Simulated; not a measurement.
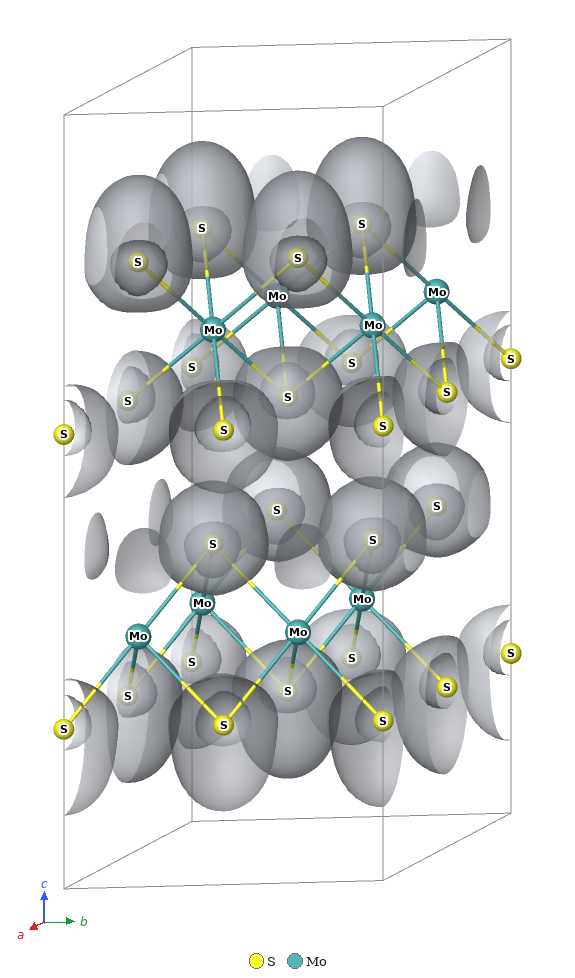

Figure. MoS2 (slab). Isosurface of the electron localisation function at 0.7 (grey), seen slightly off an axis. Core shells and regions of very low density are left out. Sticks mark near contacts.

Computed without spin polarisation.

Computed with DFT PBE+D3(BJ), scalar-relativistic, plane waves, PAW.

Core electrons are frozen (PAW), and the valence fields are smoothed inside the atomic spheres.

Q: What do the ELF domains correspond to?

A: The ELF exceeds this value in four regions wrapped around S (the valence shell of each), counted in one cell of 6 atoms. Counts are for one cell; the picture repeats the cell along the surface.

Values along some short contacts:
Mo–S (2.41 Å): the ELF peaks at about 0.85 in the valence shell of S, 0.8 Å from its nucleus, and is about 0.40 at the midpoint.

Q: Does the calculation give a band gap?

A: It is metallic or semimetallic at this level of theory: no gap opens.

The PBE+D3(BJ) relaxation behind this (6 atoms in its input) needed 3.3 min on 2 threads of Arm Neoverse V1, with a peak memory of 0.78 GiB. Command: `dft run input.yaml --threads 2 --pin off --max-ram 5120MiB --backend cpu --events-out ev --progress --plain --runs-dir out`. The host was shared, and the program was a development build.
